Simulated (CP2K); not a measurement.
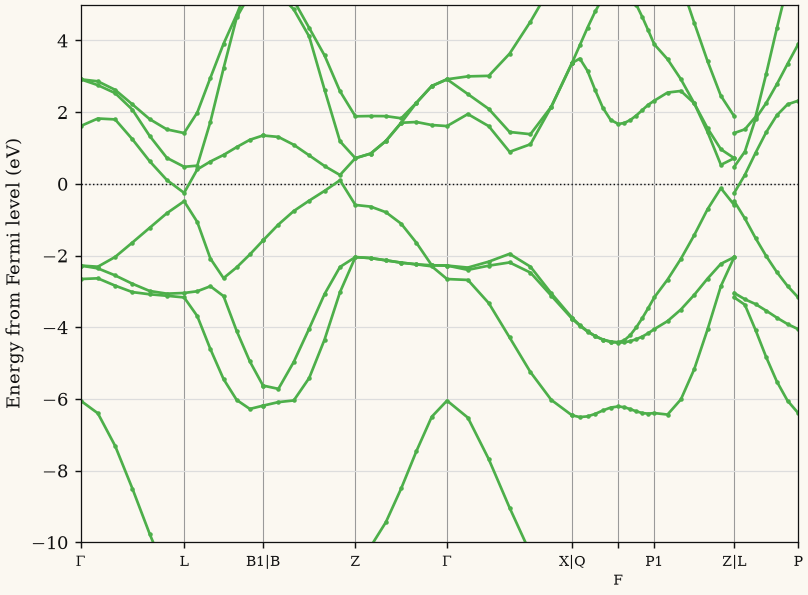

Band structure. Energies are counted from the Fermi level. The path has few k points, so lines between them are rough.

Which Bravais lattice do the labels of the path belong to?

Answer. A rhombohedral lattice: the path Γ–L–B1|B–Z–Γ–X|Q–F–P1–Z|L–P runs through the special points of its Brillouin zone.

The material is As, space group R-3m, 2 atoms in the primitive cell; a = 3.762 Å, c = 10.542 Å (hexagonal axes).

Level of theory: r2SCAN, POTENTIAL_UZH As GTH-SCAN-q5; TZVP-MOLOPT-SCAN-GTH basis, no spin polarisation, no spin-orbit coupling, 9×9×9 k mesh, Fermi-Dirac smearing of 0.026 eV; code CP2K.

Is there a gap at the Fermi level?

Answer. A metal: bands cross the Fermi level along this path.

Which levels at P lie nearest to the Fermi level?

Answer. At P the nearest levels lie 3.17 eV below and 2.32 eV above the Fermi level.

The basis of atomic orbitals isn't converged, which shifts gaps and empty levels. Spin-orbit coupling is left out, which matters for As. Bands are joined in order of energy, so crossings between the computed points show as kinks or gaps. In reduced coordinates of the cell that was run, L is (0.5, 0, 0), B1 is (0.5, 0.23, −0.23), B is (0.77, 0.5, 0.23), Z is (0.5, 0.5, 0.5), X is (0.365, 0, −0.365), Q is (0.635, 0.365, 0), F is (0.5, 0.5, 0), P1 is (0.635, 0.635, 0.23) and P is (0.77, 0.365, 0.365).

The r2SCAN band structure behind this (2 atoms in its input) took 32 s on one thread of Arm Neoverse V2. Command: `OMP_NUM_THREADS=1 cp2k.psmp -i as_bands.inp -o as_bands.out`. The host was shared, so the time is rough.
